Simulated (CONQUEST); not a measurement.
**A series of single points on CaSi₂**

System: CaSi₂ (P-3m1, 6 atoms in the cell).
Method: Kohn-Sham DFT of a periodic cell, PBE, PseudoDojo NC PBE, no spin polarisation (CONQUEST 1.3).

The 7 runs differ only in the geometry, by an even scaling of the cell at fixed fractional positions. The structure derives from an entry of the Crystallography Open Database.

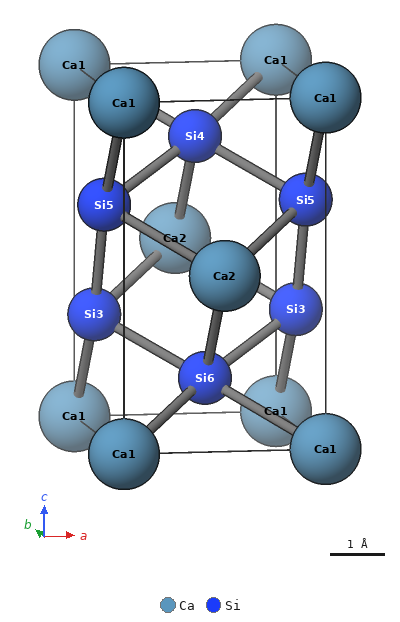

Figure 1. The structure of run 4 (ball-and-stick view of the cell of the calculation, seen slightly off an axis; atoms are numbered from 1 in the order of the input).

## Input of run 4
```
IO.Title CaSi2
IO.Coordinates coords.dat
IO.FractionalAtomicCoords T
IO.Iprint 2
IO.Iprint_init 1
General.NumberOfSpecies 2
General.PseudopotentialType hamann
AtomMove.TypeOfRun static
AtomMove.FullStress T
Grid.PointsAlongX 36
Grid.PointsAlongY 60
Grid.PointsAlongZ 64
DM.SolutionMethod diagon
Diag.MPMesh T
Diag.GammaCentred T
Diag.MPMeshX 7
Diag.MPMeshY 5
Diag.MPMeshZ 4
Diag.kT 0.00183747
minE.SCTolerance 1e-6
SC.MaxIters 100
IO.AtomChargeOutput T
%block ChemicalSpeciesLabel
1 40.080 Ca
2 28.090 Si
%endblock
```

Command:
```bash
Conquest
```

Lattice vectors (Å) and fractional positions of run 4:
```
   3.850000    0.000000    0.000000
   0.000000    5.200000    0.000000
   0.000000    0.000000    6.668396
Ca  0.000000  0.000000  0.000000
Ca  0.500000  0.000000  0.500000
Si  0.000000  0.600000  0.333333
Si  0.500000  0.600000  0.833333
Si  0.000000  0.400000  0.666667
Si  0.500000  0.400000  0.166667
```

Run 6 has the same physical settings and fractional positions; its lattice vectors (Å) are:
```
   3.900664    0.000000    0.000000
   0.000000    5.268429    0.000000
   0.000000    0.000000    6.756148
```

## Results, with one run withheld

| run | volume per atom (Å³) | free energy per atom, from the lowest run given (meV) | pressure (GPa) |
| --- | --- | --- | --- |
| 1 | 20.915 | 12.02 | 3.72 |
| 2 | 21.360 | 4.00 | 2.08 |
| 3 | 21.805 | 0.13 | 0.72 |
| 4 | 22.250 | 0.00 | −0.63 |
| 5 | 22.695 | 3.37 | −1.77 |
| 6 | 23.140 | ? | ? |
| 7 | 23.585 | 18.85 | −3.76 |

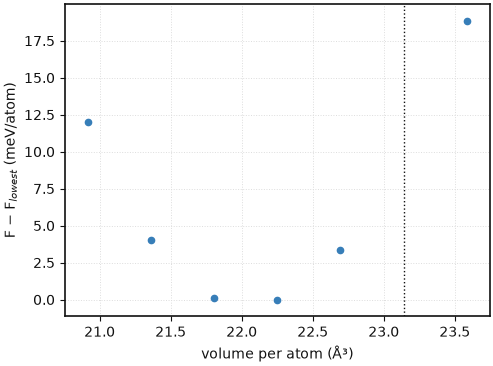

Figure 2. Free energy per atom of the runs given; the dotted line marks run 6.

Estimate the energy of run 6 from the others.

A cubic polynomial in V^(−2/3) (the Birch–Murnaghan form), fitted to the 6 runs given, misses them by at most 0.04 meV per atom. With x = V^(−2/3) − 0.12708 Å⁻², it reads F = −0.35452 − 174.53 x + 6.0792e+05 x² + 3.0638e+05 x³ (meV per atom). At run 6 it gives 9.72 meV per atom, and the run itself gives 9.74. The slope of the fit gives a pressure −dF/dV of −2.81 GPa there, and the run prints −2.76 GPa. The fit has its minimum at 22.037 Å³ per atom, where V d²F/dV² gives 63.6 GPa. Cell shape and fractional positions are held, so this is the stiffness under even scaling; the relaxed bulk modulus wasn't computed.

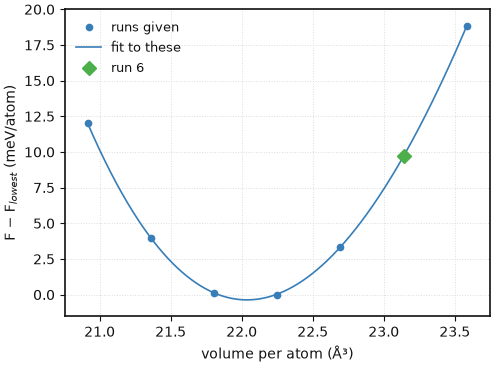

Figure 3. The fit and the withheld run.

## Some lines of the output (run 6)
```
[...]
          DFT Total Energy                 :       -94.388958291955134 Ha
          Free Energy (E-TS)               :       -94.391519120952637 Ha
          DFT Total Energy                 :       -94.391016899845425 Ha
          Free Energy (E-TS)               :       -94.391573106962937 Ha
          DFT Total Energy                 :       -94.390990418234395 Ha
          Free Energy (E-TS)               :       -94.391492451867165 Ha
          DFT Total Energy                 :       -94.391177845500835 Ha
          Free Energy (E-TS)               :       -94.391481492184752 Ha
          DFT Total Energy                 :       -94.391195411702114 Ha
          Free Energy (E-TS)               :       -94.391481753899427 Ha
          DFT Total Energy                 :       -94.391196236653158 Ha
      | Free Energy as E-TS      =       -94.391481753899427 Ha
      |* DFT total energy        =       -94.391196236653158 Ha
    force: Average pressure:     -2.76268896 GPa
```

Notes: With a small basis of atomic orbitals these values can differ much from converged plane-wave results.

Run times: 7 timed runs behind this (PBE equation of state) took 44 to 56 s of wall time each (median 55 s), on one thread of AMD EPYC 9R45 (Zen 5). The hosts were shared with other jobs.
